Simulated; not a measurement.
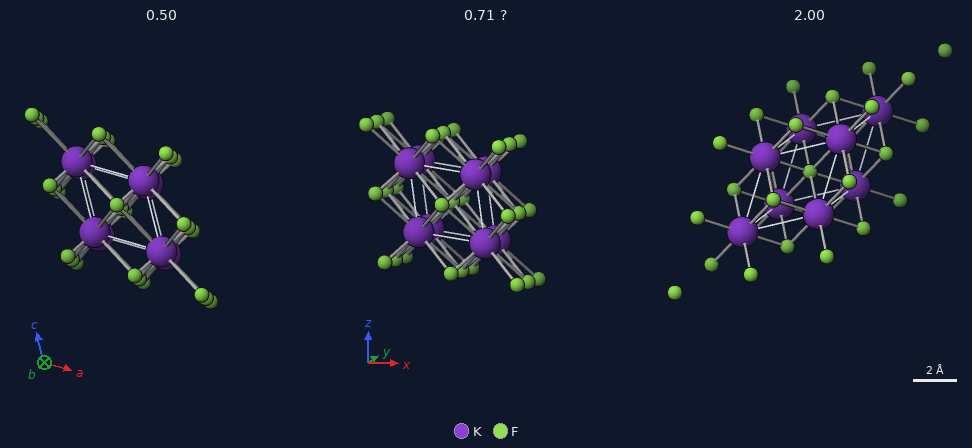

Energy scan for solid KF (Pm-3m), in which the ratio of the cell's length along [111] to its lengths across, counted as 1 for the reference, is changed at fixed volume (a trigonal path), with the atoms kept at their fractional coordinates. x, y and z are the Cartesian axes of the input. A ball-and-stick model of the cell of the calculation, seen slightly off an axis.

Computed with DFT PBEsol, scalar-relativistic, plane waves, PAW. Set-up: plane-wave cutoff 420 eV; k-point mesh 8 × 8 × 8; occupations gaussian; smearing width 0.05 eV; no spin polarisation. Energies (free energies at the smearing named) are counted from the cell as listed in its source, which wasn't relaxed.

```csv
axial ratio over its reference value,ΔE (meV/atom)
0.50,2620
0.60,815
0.71,?
0.85,18
0.93,2
1.00,0
1.08,0
1.20,−4
1.41,−26
1.70,−63
2.00,−80
```

### Fill in the missing row.

A straight line between the two neighbours gives 464 meV/atom. A cubic through the four nearest rows (0.50, 0.60, 0.85, 0.93) gives, with Lagrange weights, (−0.2251)(2620) + (0.7840)(815) + (0.7260)(18) + (−0.2849)(2) = 62 meV/atom. The calculation gives 194 meV/atom, so the cubic is 132 meV/atom too low and the straight line 270 meV/atom too high, as the curve bends upwards here.

The whole profile:

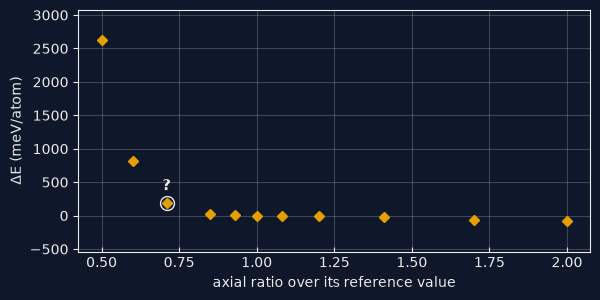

Time and hardware: 11 of the runs behind this (PBEsol single point; inputs of 2 atoms) took 0.9 to 2.2 s of wall time each (median 1.6 s), on one thread (processor not recorded). The program was a development build.
